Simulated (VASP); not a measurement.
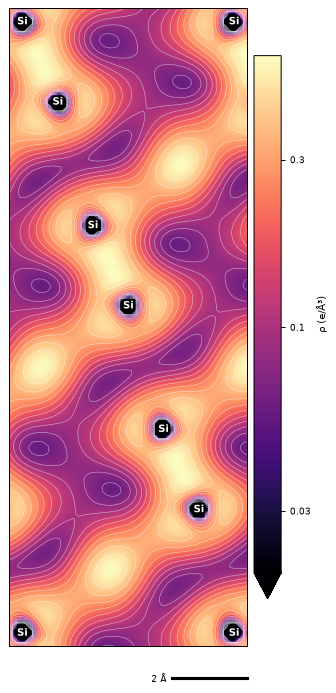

The picture shows: Si. Valence charge density (pseudo) on the (110) plane of the conventional cell.

Space group R-3; a cell that goes back to a database of computed crystals (as listed there, or changed since), not necessarily the ambient phase; computed pressure about 4 GPa in this cell.

Computed with VASP 6.6.1, Kohn-Sham DFT of a periodic cell, BLYP with D3, VASP PAW PBE potentials, materialsproject.

### Read the bonding off the picture.

- Atoms in the plane: Si.
- Atoms just off the plane (Si, 0.9 Å away) can leave unmarked features too.
- Si–Si (2.34 Å): the density is about 0.59 e/Å³ at the midpoint.
- Between the atoms the lowest density in this plane is 0.06 e/Å³.

Run time: the VASP run behind this (8 atoms in its input) took 2 min of wall time on one MPI rank of Intel Xeon 6975P-C (Granite Rapids). Command: `mpirun -np 1 vasp_std > vasp.out`. The host was shared with other jobs.
